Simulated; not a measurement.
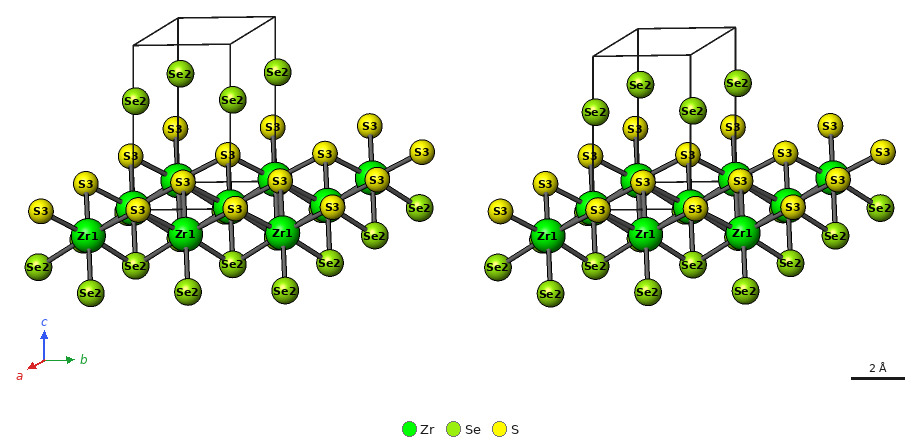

Two geometries of crystalline ZrSeS (set up in P3m1), drawn at one scale. One is the start of a relaxation, the other its converged end. Style: ball-and-stick. Shown: the cell of the calculation, repeated 2 × 2 × 1 with one cell outlined, from a free direction.

These are results of Kohn-Sham DFT of a periodic cell, HSE06, built-in PAW, not measurements. Set-up: plane-wave cutoff 420 eV; k-point mesh 6 × 6 × 4; occupations fermi-dirac; smearing width 0.05 eV; no spin polarisation; cell and atoms relaxed; force threshold 0.01 eV/Å; at most 40 steps.

> Which geometry has the lower energy?

The left one is the relaxed one. The run lets cell and atoms move. The energy falls by 3.8 meV per atom in 5 accepted moves (7 points after the start). The largest force component goes from 0.16 to 0.002 eV/Å. Pressure: −0.66 GPa at the start and 0.03 GPa at the end. The line search rejected the trial step at point 1 of the run, counted from 0. The SCF was repeated once at an unchanged geometry on a basis and grid sized afresh for the cell, which shifted the energy by 0.3 meV per atom at most. The atom that moves furthest relative to the cell is Se2 (0.11 Å along +c). Largest moves by element: Se 0.11 Å, S 0.11 Å, Zr 0.01 Å. The drawn cell changes as follows: a = b 3.750 → 3.737 Å (−0.3 %), c 6.235 → 6.671 Å (+7.0 %); the volume changes by +6.3 %. Near-neighbour distances that change, for instance: Zr1–Se2 2.701 → 2.693 Å, Zr1–S3 2.568 → 2.560 Å. The space group stays P3m1 (No. 156). At step 1 the optimiser overshot: the energy rose above the start, and later steps came back. Cost: 2.9 min on 1 × NVIDIA H100 80GB HBM3 with 2 threads of AMD EPYC 7R13 Processor (Zen 3), on a shared host, peak memory 3.3 GiB.

Limits of the set-up: without a dispersion correction the spacing of layers or molecules that only dispersion holds together is unreliable.
